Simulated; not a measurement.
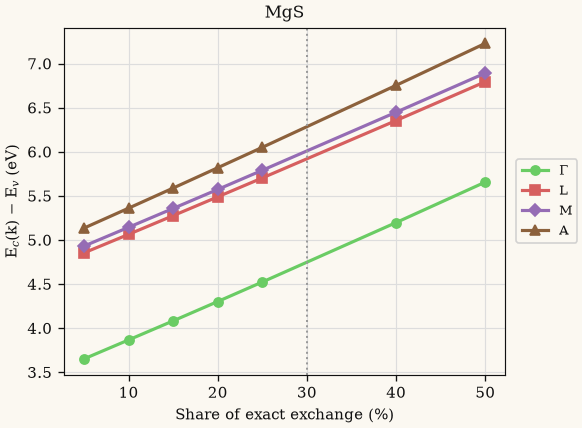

Lowest conduction level at each named k point, counted from the valence-band top at Γ. One run is left out (dotted line).

System: wurtzite MgS, space group P6_3mc (No. 186), 4 atoms in the cell; a = 4.035 Å, c = 6.432 Å (hexagonal axes). The share of short-range exact exchange is varied in a hybrid of HSE form (ω = 0.2 Å⁻¹). Computed with an electronic-structure code: built-in PAW, no spin polarisation, no spin-orbit coupling, 4×4×2 k mesh, 420 eV cutoff, Fermi-Dirac smearing of 0.05 eV.

```csv
exact exchange,Γ (eV),L (eV),M (eV),A (eV)
5 %,3.65,4.85,4.93,5.13
10 %,3.87,5.06,5.14,5.36
15 %,4.08,5.28,5.36,5.59
20 %,4.30,5.49,5.57,5.82
25 %,4.52,5.70,5.79,6.05
40 %,5.20,6.35,6.45,6.75
50 %,5.66,6.79,6.89,7.23
```

**Fill in the row for 30 %.**

Fits through the other points give 4.76 eV at Γ, 5.93 eV at L, 6.01 eV at M and 6.29 eV at A (straight lines). The run itself gives 4.75, 5.92, 6.01 and 6.28 eV, within 0.01 eV of the estimates.

**How fast do the levels move with the share?**

Straight lines have slopes of +0.45 at Γ, +0.43 at L, +0.44 at M and +0.47 at A (eV for each 10 % of exact exchange).

**Which of these conduction levels is lowest, and does that change?**

The lowest is the one at Γ, over the whole range, so among these points the gap stays direct.

The k mesh is coarse, so the values aren't converged, least of all with exact exchange. The PAW data sets were made with another functional. The usual form of MgS is rocksalt. So large a share of exact exchange usually overstates gaps.

Timing: 8 timed runs behind this (inputs of 4 atoms) needed 4.1 to 6.3 s of wall time each (median 4.8 s), on 2 threads of AMD EPYC 9R45 (Zen 5). Launch command: `dft run input.yaml --threads 2 --pin off --max-ram 5632MiB --backend cpu --events-out ev --progress --plain --runs-dir out`. The hosts were shared with other jobs. The program was a development build.
